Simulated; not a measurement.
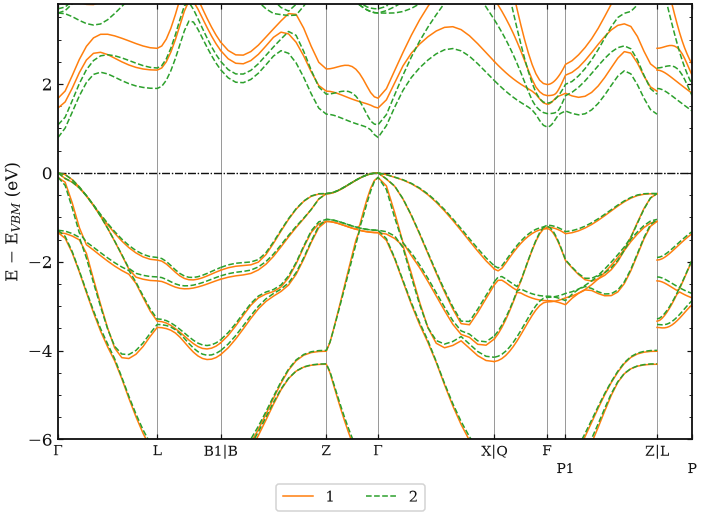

Band structures of Ga$_{2}$AsP, space group R3m (No. 160), 4 atoms in the primitive cell (a = 3.930 Å, c = 19.252 Å (hexagonal axes)), by two methods on the same cell. Each is counted from its own valence-band top.

### Which curve is which? The methods: r2SCAN, LDA.

1 is r2SCAN; 2 is LDA. r2SCAN gives a gap of 1.46 eV along the path and LDA gives a gap of 0.80 eV along the path.

Settings. r2SCAN: built-in PAW, no spin polarisation, no spin-orbit coupling, 8×8×8 k mesh, 500 eV cutoff, Fermi-Dirac smearing of 0.05 eV. LDA: built-in PAW, no spin polarisation, no spin-orbit coupling, 8×8×8 k mesh, 420 eV cutoff, Fermi-Dirac smearing of 0.05 eV.

In reduced coordinates of the cell that was run, L is (0.5, 0, 0), B1 is (0.5, 0.188, −0.188), B is (0.812, 0.5, 0.188), Z is (0.5, 0.5, 0.5), X is (0.344, 0, −0.344), Q is (0.656, 0.344, 0), F is (0.5, 0.5, 0), P1 is (0.656, 0.656, 0.188) and P is (0.812, 0.344, 0.344). Bands are joined in order of energy. Spin-orbit coupling is left out, which matters for As. The PAW data sets were made with another functional. LDA, GGA and most meta-GGA functionals understate gaps. The cell comes from a database of computed structures, and whether it is the stable form of this composition wasn't checked.

Wall times with 4 atoms in the input: LDA band structure, 28 s; r2SCAN band structure, 37 s. They ran on one thread of Intel Xeon at 2.3 GHz. Launch command: `dft run input.yaml --threads 1 --pin off --max-ram 3584MiB --backend cpu --events-out ev --progress --plain --runs-dir out`. This isn't a like-for-like benchmark. The hosts were shared, and the program was a development build.
